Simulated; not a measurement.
```cif
data_structure
_symmetry_space_group_name_H-M 'P 1'
_symmetry_Int_Tables_number 1
_cell_length_a 5.5116
_cell_length_b 5.5116
_cell_length_c 5.5116
_cell_angle_alpha 90.000
_cell_angle_beta 90.000
_cell_angle_gamma 90.000
_cell_volume 167.43
loop_
_atom_site_label
_atom_site_type_symbol
_atom_site_fract_x
_atom_site_fract_y
_atom_site_fract_z
_atom_site_occupancy
Ga1 Ga 0.25000 0.25000 0.25000 1
Ga2 Ga 0.75000 0.75000 0.75000 1
Ga3 Ga 0.75000 0.25000 0.25000 1
Ga4 Ga 0.25000 0.75000 0.75000 1
Ga5 Ga 0.25000 0.75000 0.25000 1
Ga6 Ga 0.75000 0.25000 0.75000 1
Ga7 Ga 0.25000 0.25000 0.75000 1
Ga8 Ga 0.75000 0.75000 0.25000 1
Mn1 Mn 0.00000 0.00000 0.00000 1
Mn2 Mn 0.50000 0.50000 0.50000 1
```

Space group Im-3m; a structure from a database of computed crystals, not necessarily the ambient phase; spin-polarised.

Method: Kohn-Sham DFT of a periodic cell, PBEsol, built-in PAW earlier set.

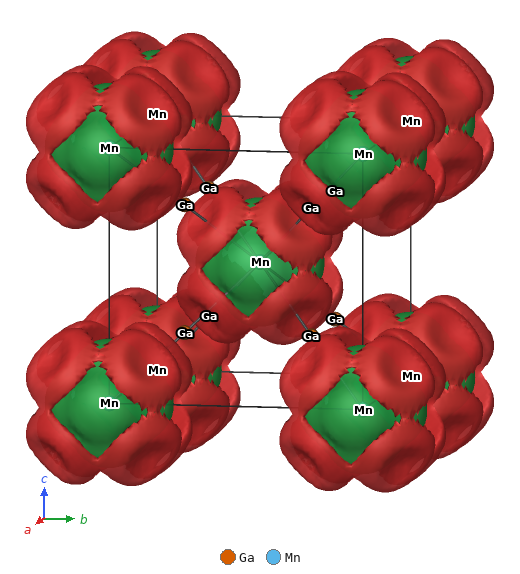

MnGa4. Isosurfaces of the magnetisation density (up minus down) at +0.003 (green) and −0.003 e/Å³ (red), seen slightly off an axis. Sticks mark near contacts.

The density is the valence pseudo-density of a PAW calculation; it isn't the true density close to the nuclei.

**Describe the spin distribution.**

The spin density sits on Mn: +0.6 μB (×2) in one cell of 10 atoms: parallel moments, as they must be, since the calculation's own cell holds one magnetic site. The cell of the calculation (5 atoms) carries 0.5 μB of net spin moment.

Time and hardware: a run of the PBEsol cell relaxation behind this (5 atoms in its input) took 3.9 min of wall time on one thread of Intel Xeon at 2.3 GHz, with a peak memory of 1.1 GiB. Launch command: `dft run input.yaml --threads 1 --pin off --max-ram 3584MiB --backend cpu --events-out ev --progress --plain --runs-dir out`. The host was shared, so the time is rough. The program was a development build.
